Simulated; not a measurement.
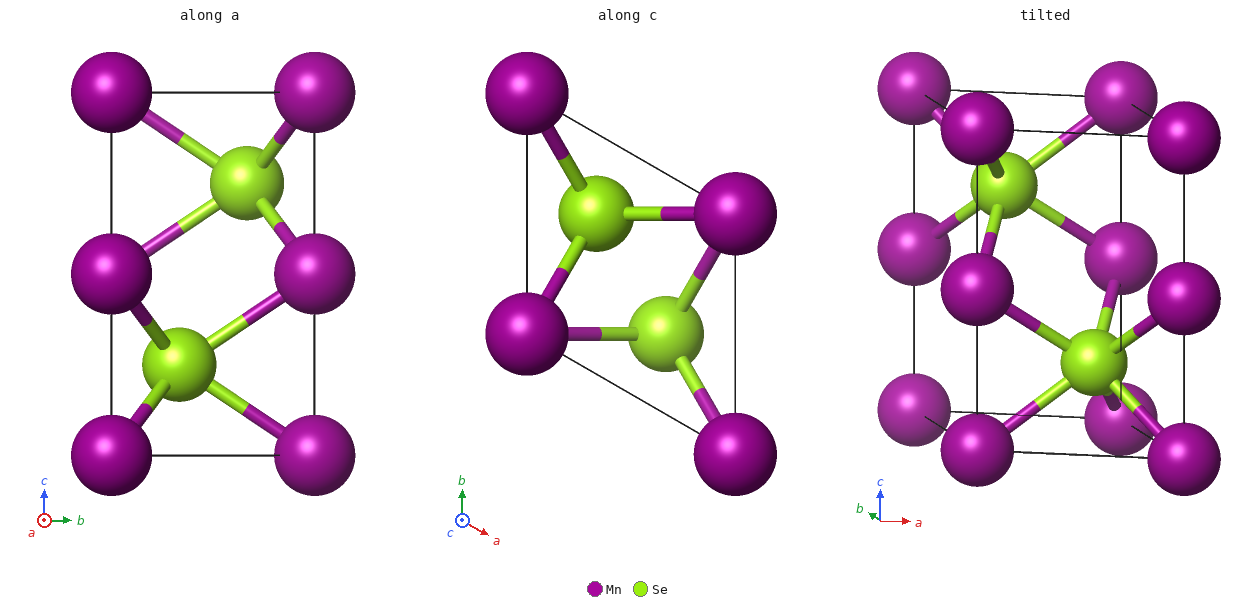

A ball-and-stick rendering, viewed along the a axis, along the c axis and slightly off an axis. The frame is the conventional unit cell; atoms at its boundary are shown with their periodic copies.

Unit-cell dimensions: a = 3.360 Å, b = 3.360 Å, c = 5.200 Å, α = 90.00°, β = 90.00°, γ = 120.00°.

> Find the formula by counting the atoms in the cell.

MnSe. The cell holds 2 Mn, 2 Se, counting shared atoms by their share.

> Space group?

P6_3/mmc (No. 194), with Mn on 2a and Se on 2d.

> What is the name of this structure type?

Nickel arsenide (NiAs) type.

> What are the neighbours of Se?

Each Se has six Mn in a distorted trigonal prismatic arrangement at about 2.3 Å.

> What do the bonds build: molecules, chains, layers or a framework?

The bonds build a three-dimensional framework.

Starting structure: a structure listed in the Materials Project. The cell was then strained or its atoms displaced on purpose. It was run through an electronic-structure code as a DFT input.

At this level of theory the cell isn't at rest (compressed, at 36 GPa), so its distances can differ from those at equilibrium, the more so the softer the solid.

Time and hardware: the run behind this (4 atoms in its input) took 10 s of wall time on 2 threads of Arm Neoverse V2, with a peak memory of 0.48 GiB. The command was `dft run input.yaml --threads 2 --pin off --max-ram 6144MiB --backend cpu --events-out ev --progress --plain --runs-dir out`. The host was shared, so the time is rough. The program was a development build.
